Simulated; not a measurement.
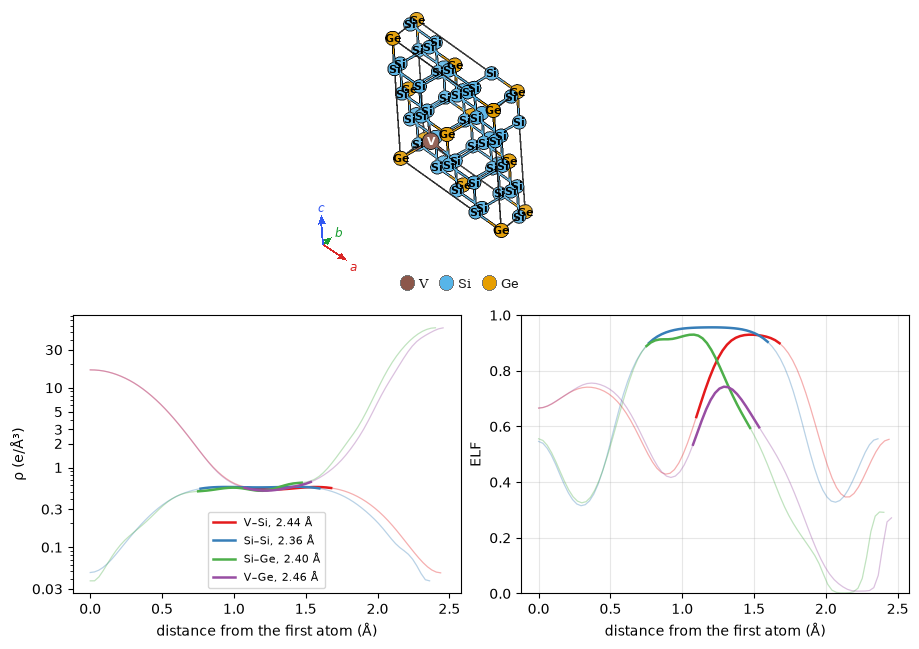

Figure. VSi₂₇Ge₄ (cell charge +1, with a compensating background) (cell with a defect). Valence electron density and electron localisation function along straight lines between neighbouring atoms. Thin, pale parts lie inside the atomic spheres. The structure is drawn too.

The program warned that a starting moment wasn't kept; spin-polarised, but the moments vanished.

Theory: DFT PBE, scalar-relativistic, plane waves, PAW.

In a PAW calculation such maps are meaningful between the atoms, not at the nuclei.

**What can be read from the curves?**

V–Si (2.44 Å): ρ is about 0.53 e/Å³ halfway; the ELF peaks at about 0.95 between the atoms.
Si–Si (2.36 Å): ρ is about 0.56 e/Å³ halfway; the ELF peaks at about 0.95 between the atoms, as expected for localised, covalent bonding.
Si–Ge (2.40 Å): ρ at the midpoint is about 0.51 e/Å³; the ELF peaks at about 0.95 between the atoms: localised, covalent bonding.
V–Ge (2.46 Å): ρ at the midpoint is about 0.51 e/Å³; the ELF peaks at about 0.75 between the atoms.

Timing: the PBE relaxation behind this (32 atoms in its input) took 3.8 min (wall time) on 4 threads of Arm Neoverse V1, with a peak memory of 2.2 GiB. The host was shared, so the time is rough. The program was a development build.
